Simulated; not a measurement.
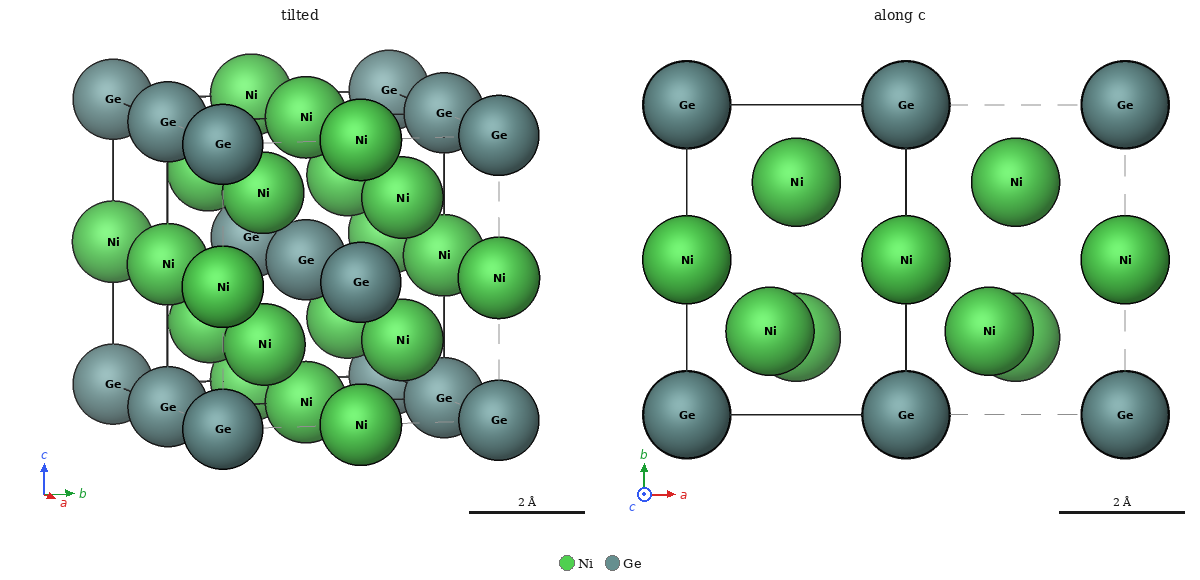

Shown here is a spheres-only view of the crystal, taken slightly off an axis and along the c axis. Shown are 2×1×1 repeats of the unit cell, one of them outlined in solid lines. Cell: a = 3.533 Å, b = 4.996 Å, c = 4.996 Å, α = 90.00°, β = 90.00°, γ = 90.00°.

What can be read from this drawing?

Its composition is Ni$_{3}$Ge. There is no symmetry operation other than the lattice translations (P1). It is a distorted form of a primitive cubic structure, space group Pm-3m (No. 221) within 0.60 Å: Cu₃Au (L1₂) type. It has 8 atoms to the cell (6 Ni, 2 Ge).

The cell started as a structure listed in the Materials Project. The cell was then strained or its atoms displaced on purpose. It was set up as input for a calculation with the program.

The r2SCAN single point behind this (8 atoms in its input) was stopped at its time limit after 2.9 min of wall time on 2 threads of Intel Xeon Platinum 8375C (Ice Lake), with a peak memory of 2.1 GiB. The host was shared with other jobs. The program was a development build.
